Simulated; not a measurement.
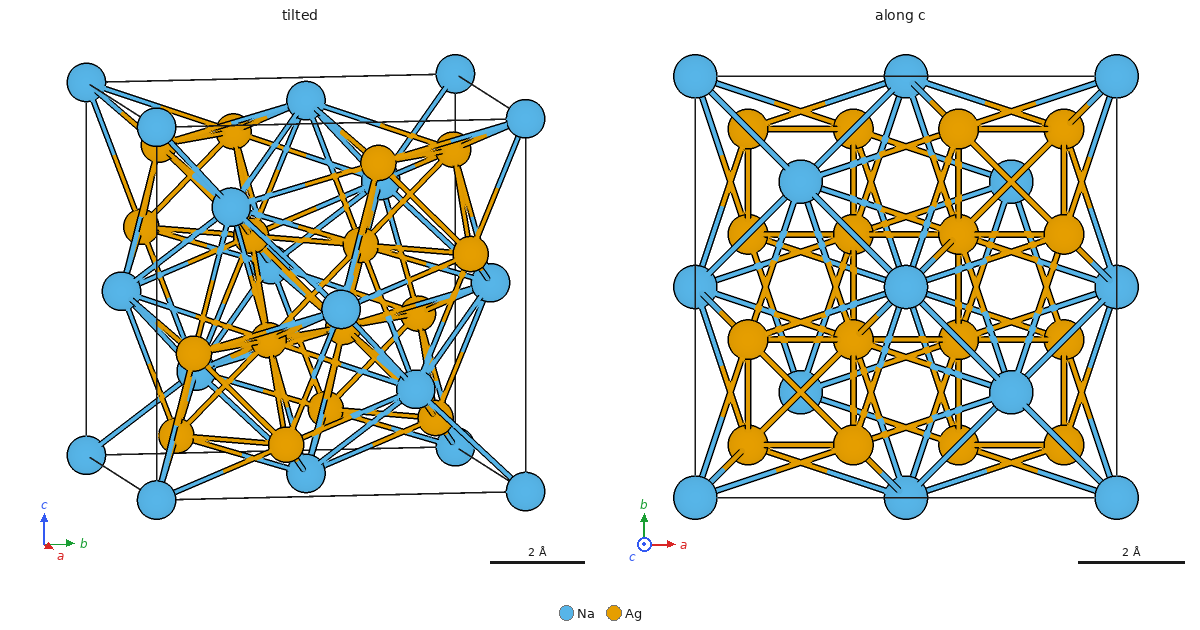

Shown here is a ball-and-stick view of the crystal, taken slightly off an axis and along the c axis. Lines trace the edges of the conventional unit cell.

NaAg$_{2}$, cubic Laves phase (C15, MgCu₂ type), space group Fd-3m (No. 227), a = 8.022 Å, b = 8.022 Å, c = 8.022 Å, α = 90.00°, β = 90.00°, γ = 90.00°. The initial geometry was a structure as deposited in the Crystallography Open Database. Earlier steps of the study may have refined or changed the cell and positions. A calculation with the program used it as input.

This one geometry was computed with an electronic-structure code (DFT, plane waves, PAW) at four levels of theory: PBE, r2SCAN, PBEsol and PBE with spin-orbit coupling.

> Which level gives the highest pressure at this volume, and what does that say about its equilibrium volume?

Highest: PBE (0.0 GPa) and PBE with spin-orbit coupling (-0.1 GPa), which points to the largest equilibrium volume. Lowest, with the smallest volume: PBEsol (-3.2 GPa). Levels within 0.5 GPa of each other can't be told apart.

> How does the band gap change with the level of theory?

All levels give a metal.

> Collect the results in a table.

| level | cutoff (eV) | k-mesh of the run's cell | gap (eV) | pressure (GPa) |
| --- | --- | --- | --- | --- |
| PBE | 420 | 8×8×8 | metal | 0.0 |
| r2SCAN | 500 | 8×8×8 | metal | -1.9 |
| PBEsol | 420 | 8×8×8 | metal | -3.2 |
| PBE with spin-orbit coupling | 420 | 8×8×8 | metal | -0.1 |

Gaps are taken on the k-mesh, the band path or extra points of each run.

Wall-clock times with 6 atoms in the input: PBE single point, 32 s; PBEsol single point, 32 s; r2SCAN single point, 51 s; PBE single point with spin-orbit coupling, 99 s. They ran on one thread (processor not recorded). Launch command: `dft run input.yaml --threads 1 --pin off --max-ram 2560MiB --backend cpu --events-out ev --progress --plain --runs-dir out`. The times give a sense of scale, and aren't a controlled comparison. The program was a development build.
